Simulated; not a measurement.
# NaCrO2 (R-3m): a series of runs

One crystal, NaCrO2, is run at these levels: PBE, BLYP+D3(BJ); tasks: single point, relaxation of cell and atoms.

All numbers are computed with an electronic-structure code; they aren't measurements. Logs are shortened: lines on timing, memory, paths and dates and some standing lists are left out, and cuts for length are marked.

### Step 1. The structure

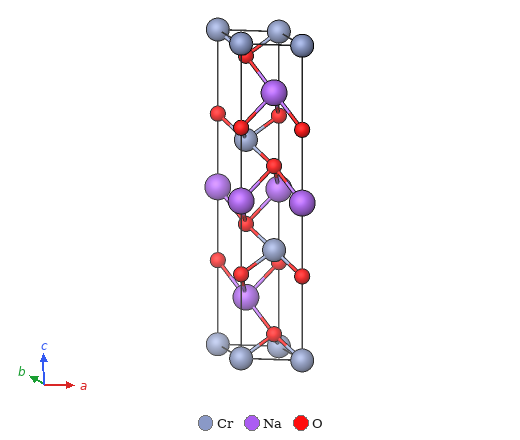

The structure, seen slightly off an axis (chromium light blue, sodium purple, oxygen red).

The cell is a database's computed one.

### Step 2. Single point, PBE, collinear spin, ferromagnetic start

File input.yaml:

```yaml
crystal:
  lattice:
    - [1.4954021916, 0.8633708579, 5.2541103959]
    - [-1.4954021916, 0.8633708579, 5.2541103959]
    - [0.0, -1.7267417157, 5.2541103959]
  atoms:
    - { symbol: Cr, position: [0.0, 0.0, 0.0], spin: 3.0 }
    - { symbol: Na, position: [0.5, 0.5, 0.5] }
    - { symbol: O, position: [0.73280372, 0.73280372, 0.73280372] }
    - { symbol: O, position: [0.26719628, 0.26719628, 0.26719628] }
hamiltonian:
  xc: pbe
  pseudopotentials: { kind: paw }
magnetization:
  spin_polarized: true
kpoints:
  mp_grid: { grid: [10, 10, 10] }
scf:
  occupations: { method: gaussian, width: 0.011 }
output:
  forces: true
  stress: true
  eigenvalues: true
```

Potentials or basis: built-in PAW.

Command:

```bash
$ dft run input.yaml --threads 2 --pin off --max-ram 5632MiB --backend cpu --events-out ev --progress --plain --runs-dir out
```

Output:

```text
Warning: RAYON_NUM_THREADS=2 ignored (pool sized by the plan → 2); use --threads N
basis.fft_grid_basis auto: the FFT boxes are laid along the combinations [[1, 0, -1], [0, 1, -1], [0, 0, 1]] of the cell's own vectors, 2.991, 2.991 and 5.531 Å long. The dense box has 20×20×40 points. Along the cell's own vectors, as sized, it would have 40×40×40, 4.00 times as many. Of the 12 symmetry operations that the crystal satisfies within crystal.symmetry.tolerance (time reversal apart; of a slab, those that keep its plane) the dense box along the cell's own vectors carries 12, and the one as laid loses 8 of those. basis.fft_grid_basis: typed keeps the cell's own vectors: state it where this run's energies or levels are differenced outside the engine with another run's, or held beside a run that keeps those vectors.
Engine: dft, x86_64-unknown-linux-gnu
Pseudopotentials: kind: paw
Pseudopotential: Cr, paw, valence charge 14, recommended cutoff 420 eV (normal), Cr.paw
Pseudopotential: Na, paw, valence charge 9, recommended cutoff 420 eV (normal), Na.paw
Pseudopotential: O, paw, valence charge 6, recommended cutoff 420 eV (normal), O.paw
Functional definition: PBE
  parameter kappa = 0.804
  parameter beta = 0.06672455060314922
  exchange = pbe_x(kappa = kappa, mu = beta*pi^2/3)
  correlation = pbe_c(beta = beta)
Crystal: 4 atoms, lattice volume = 40.701 Å³
Basis set: ecut = 420 eV, 791 PW (Γ), FFT grids on a1−a3, a2−a3, a3, exchange–correlation on 40×40×80 points (8 copies of the dense FFT grid, shifted against one another)
Bands: 23, of which v1, the nominal top of the filled ones, is band 18 counted from 1 (17 counted from 0)
Symmetry: 12 space group operations
Space group: R-3m (ITA 166), of the structure as read, at distance tolerance 3.4e-5 Å
Magnetic group: BNS 166.97 (UNI 1327), of the structure as read, at distance tolerance 3.4e-5 Å
k-points: 116 of 1000
Non-local potential: Cr, projectors of the file, l = 0: 3, l = 1: 2, l = 2: 3, l = 3: 1
Non-local potential: Na, projectors of the file, l = 0: 3, l = 1: 2, l = 2: 1
Non-local potential: O, projectors of the file, l = 0: 2, l = 1: 2, l = 2: 1
PAW form: soft (Blöchl's): semilocal exchange-correlation on the pseudo side does not see the compensation charge
PAW one-centre angular grid: Cr, 590 points (default); XC on 64 Gauss nodes
PAW one-centre angular grid: Na, 110 points (default); XC on 64 Gauss nodes
PAW one-centre angular grid: O, 110 points (default); XC on 64 Gauss nodes
Initial density: superposition of atomic densities (chi_scale 0.1, normalization cell, long waves kept (reshape's long-wave potential 0.10 eV rms))
Starting moments: Σ|m| = 3 μB on 1 of 4 sites
Initial wavefunctions: pseudopotential atomic-orbital guess
Functional: x = pbe(κ = 0.804, μ = 0.2195149727645171), c = pbe(β = 0.06672455060314922)
SCF iter   1: F=—  HF=-6002.241120 eV  |F-HF|=—  |Δ(HF+E_count)|=         —  Δρ=5.21e-2 (↑5.21e-2 ↓4.51e-2)  dr2=1.88e0  dr2_m=3.53e-1  M=3.000 μB ∫|m|=3.051 μB  β_m=0.30  ethr=3.10e-3  ⟨swp⟩=5.0  Hψ=20147  notcnv=0
Mixer restart at iter 1: flushing history
preconditioner: auto → none  [insulator: Δε(μ)=0.836 eV  Ē_g=16.185 eV  σ=0.011 eV  W_gap=1.00  n_scr=16 (ndim 8)  ℏωp=29.1 eV  f_vac=0.000  D(μ)=0.00/eV (n_scr^D=0)  ε∞_Penn≈4.2]
SCF iter   2: F=—  HF=-6001.715483 eV  |F-HF|=—  |Δ(HF+E_count)|=   5.26e-1  Δρ=3.88e-2 (↑3.88e-2 ↓2.58e-2)  dr2=3.76e-1  dr2_m=2.27e-1  M=3.000 μB ∫|m|=3.068 μB  β_m=0.44  ethr=3.10e-3  ⟨swp⟩=2.1  Hψ=11191  notcnv=0  defer=165
SCF iter   3: F=—  HF=-6001.641604 eV  |F-HF|=—  |Δ(HF+E_count)|=   7.39e-2  Δρ=1.37e-2 (↑1.37e-2 ↓1.35e-2)  dr2=1.54e-1  dr2_m=3.00e-2  M=3.000 μB ∫|m|=3.049 μB  β_m=0.46  ethr=1.08e-3  ⟨swp⟩=2.0  Hψ=10822  notcnv=0  defer=165
SCF iter   4: F=—  HF=-6001.647576 eV  |F-HF|=—  |Δ(HF+E_count)|=   5.97e-3  Δρ=7.57e-3 (↑7.57e-3 ↓5.74e-3)  dr2=2.99e-2  dr2_m=5.98e-3  M=3.000 μB ∫|m|=3.054 μB  β_m=0.44  ethr=4.39e-4  ⟨swp⟩=2.2  Hψ=8508  notcnv=0  defer=165
SCF iter   5: F=—  HF=-6001.643595 eV  |F-HF|=—  |Δ(HF+E_count)|=   3.98e-3  Δρ=1.65e-3 (↑1.65e-3 ↓1.30e-3)  dr2=8.04e-4  dr2_m=5.47e-4  M=3.000 μB ∫|m|=3.047 μB  β_m=0.48  ethr=8.56e-5  ⟨swp⟩=2.3  Hψ=9962  notcnv=0  defer=182
SCF iter   6: F=—  HF=-6001.644078 eV  |F-HF|=—  |Δ(HF+E_count)|=   4.83e-4  Δρ=5.71e-4 (↑5.71e-4 ↓5.27e-4)  dr2=2.99e-5  dr2_m=9.86e-5  M=3.000 μB ∫|m|=3.045 μB  β_m=0.74  ethr=2.30e-6  ⟨swp⟩=2.0  Hψ=10444  notcnv=0  defer=183
SCF iter   7: F=—  HF=-6001.644199 eV  |F-HF|=—  |Δ(HF+E_count)|=   1.21e-4  Δρ=1.46e-4 (↑1.46e-4 ↓1.04e-4)  dr2=9.49e-6  dr2_m=4.82e-6  M=3.000 μB ∫|m|=3.042 μB  β_m=0.74  ethr=8.54e-8  ⟨swp⟩=2.0  Hψ=9794  notcnv=0  defer=183
SCF iter   8: F=—  HF=-6001.644199 eV  |F-HF|=—  |Δ(HF+E_count)|=   2.05e-7  Δρ=4.50e-5 (↑4.50e-5 ↓4.17e-5)  dr2=3.98e-7  dr2_m=5.90e-7  M=3.000 μB ∫|m|=3.041 μB  β_m=0.81  ethr=2.71e-8  ⟨swp⟩=2.0  Hψ=8230  notcnv=0  defer=183
SCF iter   9: F=—  HF=-6001.644199 eV  |F-HF|=—  |Δ(HF+E_count)|=   7.70e-8  Δρ=8.45e-6 (↑8.45e-6 ↓4.33e-6)  dr2=5.58e-8  dr2_m=4.97e-9  M=3.000 μB ∫|m|=3.041 μB  β_m=0.84  ethr=1.14e-9  ⟨swp⟩=2.0  Hψ=9341  notcnv=0  defer=183
SCF iter  10: F=-6001.644199 eV  HF=-6001.644199 eV  |F-HF|=6.18e-11  |Δ(HF+E_count)|=   1.01e-8  Δρ=6.63e-7 (↑5.46e-7 ↓6.63e-7)  dr2=2.52e-10  dr2_m=9.24e-11  M=3.000 μB ∫|m|=3.041 μB  ethr=1.59e-10  ⟨swp⟩=4.6  Hψ=18857  notcnv=0
SCF 1 converged in 10 iterations: F = -6001.644199 eV  dr2 = 2.52e-10
SCF converged after 10 iterations
Magnetization: 3.0000 μB (19.0000 up, 16.0000 down)
Absolute magnetization: 3.0430 μB (∫|ρ↑−ρ↓|, with the PAW one-centre terms)
Spin contamination: 0.0179 ħ² per cell (⟨S²⟩ above its minimum at these occupations)
Per-site moments (μB) at R_I (Å): [(2.4260507989552287, 0.832022754368431), (0.00017598503651344055, 0.9667414355735523), (0.02545096393327049, 0.832022754368431), (0.025450963933270676, 0.832022754368431)]
Free energy (F): -6001.644199 eV
Harris-Foulkes:  -6001.644199 eV  (|F-HF|=6.18e-11)
Internal energy: -6001.644199 eV  (E = F + TS)
E sigma→0 (E₀):  -6001.644199 eV
Fermi energy:    11.342860 eV
--- Per-component energies (eV) ---
  E_band       = -398.565935
  E_kinetic    = 814.406092
  E_local      = -3313.452683  (includes V_loc(G=0)·N_el)
  E_nonlocal   = 292.777085
  E_hartree    = 1287.816096
  E_xc         = -326.865766
  E_vxc        = -417.382615  (∫ρ·V_xc dr)
  E_paw        = -1775.341491  (= ΣΔE_a)
  E_vpaw       = -350.550534  (= ΣTr[D̂ρ^β])
  E_aug_tail   = 0.005167  (compensation charges beyond the density's cutoff)
  E_ewald      = -2980.988699
  E_smearing   = -0.000000  (= −TS)
  E_closure    = 0.000000  (closes the sum)
  Σ components = -6001.644199   (vs F -6001.644199, Δ=0.00e0)
--- Forces (eV/Å), atoms counted from 1 ---
  atom   1  Cr     0.00000000     0.00000000     0.00000000
  atom   2  Na    -0.00000000     0.00000000     0.00000000
  atom   3  O      0.00000000    -0.00000000    -0.03996412
  atom   4  O      0.00000000     0.00000000     0.03996412
  max |Σ_I F_I| component: 6.94e-18 eV/Å
--- Stress (GPa, compression-positive) ---
        4.454417       0.000000       0.000000
        0.000000       4.454417      -0.000000
        0.000000      -0.000000       3.944021
  P = ⅓ Tr σ = 4.2843 GPa (42.843 kbar)
--- Band table (eV; the first three rows and the last of 232) ---
  k-point 0 ↑: bands = ["-62.2098", "-40.7325", "-33.5726", "-33.4872", "-33.4872", "-12.7249", "-12.5707", "-12.5707", "-8.9273", "-7.3907", "3.8967", "5.4406", "5.4406", "7.9579", "8.2498", "8.2498", "9.4851", "9.4851", "10.4542", "13.3573", "13.3573", "13.8718", "17.7451"]
  k-point 1 ↑: bands = ["-62.2081", "-40.7301", "-33.5696", "-33.5035", "-33.4908", "-12.7146", "-12.5996", "-12.5758", "-8.8188", "-7.4131", "4.0573", "5.2911", "5.5109", "7.5899", "7.9564", "8.0583", "9.6440", "9.7402", "10.4905", "13.0925", "13.3213", "14.3475", "18.1991"]
  k-point 2 ↑: bands = ["-62.2034", "-40.7238", "-33.5621", "-33.5458", "-33.5003", "-12.6888", "-12.6712", "-12.5892", "-8.5323", "-7.4669", "4.4642", "5.0393", "5.6844", "6.4076", "7.4831", "8.1041", "9.7358", "10.0943", "10.5627", "12.6670", "13.2650", "15.4696", "19.0305"]
  k-point 115 ↓: bands = ["-59.2375", "-40.7333", "-30.6086", "-30.5960", "-30.5960", "-12.7519", "-12.5713", "-12.5713", "-8.5800", "-7.5732", "5.2193", "6.0090", "6.0090", "6.7516", "8.2140", "8.2140", "12.6051", "12.6051", "13.3309", "14.7163", "14.7163", "15.9461", "17.2848"]
```

Wall time 3.7 s (2 threads of Intel Xeon 6975P-C (Granite Rapids), shared host); peak memory 0.49 GiB.

What came out:

* Free energy: -6001.6442 eV
* Pressure: 4.3 GPa
* Largest force: 0.040 eV/Å
* Band gap on the k mesh: 1.33 eV, indirect (least direct gap 1.55 eV)
* Net moment: 3.00 μB per cell
* Absolute moment: 3.04 μB per cell
* Site moments: Cr +2.43; Na +0.00; O +0.03 μB

Forces in eV/Å, atoms in the order of the input:
```
Cr   0.000  0.000  0.000
Na   0.000  0.000  0.000
O    0.000  0.000 -0.040
O    0.000  0.000  0.040
```

Caveat: the pressure holds a Pulay correction of +0.6 GPa for the finite cutoff; a cell with one magnetic atom can't hold antiferromagnetic order, which such compounds often take. Expect the measured gap to be larger: semilocal functionals such as PBE lack the derivative discontinuity.

(Continued in part 2 of 2.)
